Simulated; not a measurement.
Consider Tl2SnCl6.

Space group Fm-3m; not relaxed (largest force 0.9 eV/Å); the calculation finds a residual pressure of about 4 GPa at this fixed cell. Spin-orbit coupling, left out here, splits and shifts the levels of such heavy elements, by tenths of an eV up to several eV.

```
CELL_PARAMETERS angstrom
9.97000 0.00000 0.00000
0.00000 9.97000 0.00000
0.00000 0.00000 9.97000
ATOMIC_POSITIONS crystal
Tl 0.25000 0.25000 0.25000
Tl 0.75000 0.75000 0.25000
Tl 0.75000 0.25000 0.75000
Tl 0.25000 0.75000 0.75000
Tl 0.75000 0.25000 0.25000
Tl 0.25000 0.75000 0.25000
Tl 0.25000 0.25000 0.75000
Tl 0.75000 0.75000 0.75000
Sn 0.00000 0.00000 0.00000
Sn 0.50000 0.50000 0.00000
Sn 0.50000 0.00000 0.50000
Sn 0.00000 0.50000 0.50000
Cl 0.24000 0.00000 0.00000
Cl 0.74000 0.50000 0.00000
Cl 0.74000 0.00000 0.50000
Cl 0.24000 0.50000 0.50000
Cl 0.00000 0.24000 0.00000
Cl 0.50000 0.74000 0.00000
Cl 0.50000 0.24000 0.50000
Cl 0.00000 0.74000 0.50000
Cl 0.76000 0.00000 0.00000
Cl 0.26000 0.50000 0.00000
Cl 0.26000 0.00000 0.50000
Cl 0.76000 0.50000 0.50000
Cl 0.50000 0.26000 0.00000
Cl 0.00000 0.76000 0.00000
Cl 0.00000 0.26000 0.50000
Cl 0.50000 0.76000 0.50000
Cl 0.00000 0.00000 0.24000
Cl 0.50000 0.50000 0.24000
Cl 0.50000 0.00000 0.74000
Cl 0.00000 0.50000 0.74000
Cl 0.50000 0.00000 0.26000
Cl 0.00000 0.50000 0.26000
Cl 0.00000 0.00000 0.76000
Cl 0.50000 0.50000 0.76000
```

Level of theory: DFT PBE, scalar-relativistic, plane waves, PAW.

> What makes up the frontier states of this crystal?

It is gapped, with a Kohn–Sham gap of 2.9 eV at the computed k-points.
The top of the valence band: Cl 3p (90 %) by Löwdin projection on a minimal orbital set; in space Cl about 90 %, Tl about 10 % and Sn little.
The bottom of the conduction band: Cl 3p (50 %) and Sn 5s (45 %) by Löwdin projection on a minimal orbital set; in space Cl about 75 %, Sn about 25 % and Tl little. The two measures disagree here: the projection uses a minimal set of atomic orbitals, while the spatial cells share out diffuse density by volume.

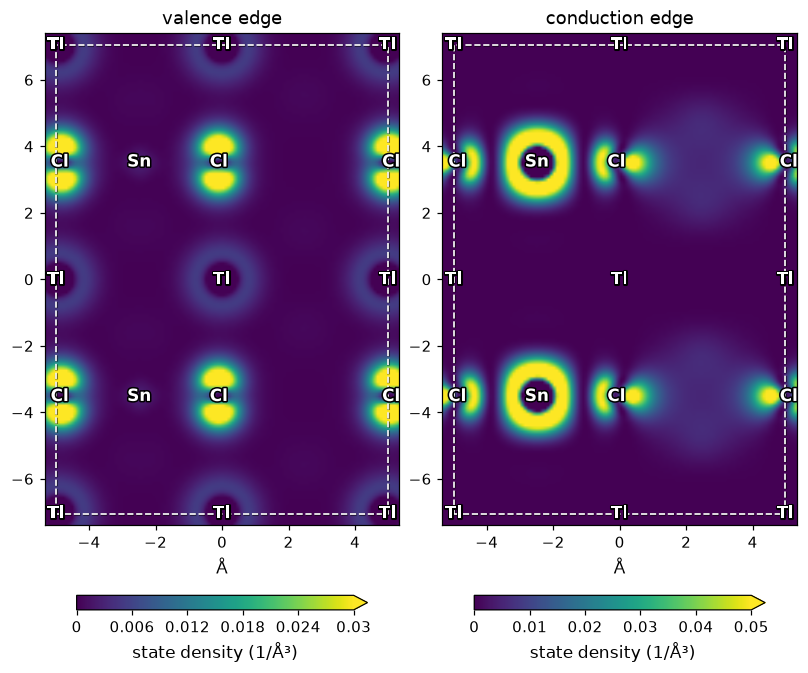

Computed densities of these states (windows −0.6 to 0.0 eV and +2.9 to +3.5 eV about the valence-band maximum) on the (011) plane of the conventional cell.

The plotted fields are those of the smooth pseudo-waves, so they aren't physical inside the PAW spheres.

Timing: of two timed runs behind this (inputs of 9 atoms), the shorter needed 12 s of wall time and the longer 54 s, on 2 threads of Arm Neoverse N1. Launch command: `dft run input.yaml --threads 2 --pin off --max-ram 4096MiB --backend cpu --events-out ev --progress --plain --runs-dir out`. The hosts were shared with other jobs. The program was a development build.
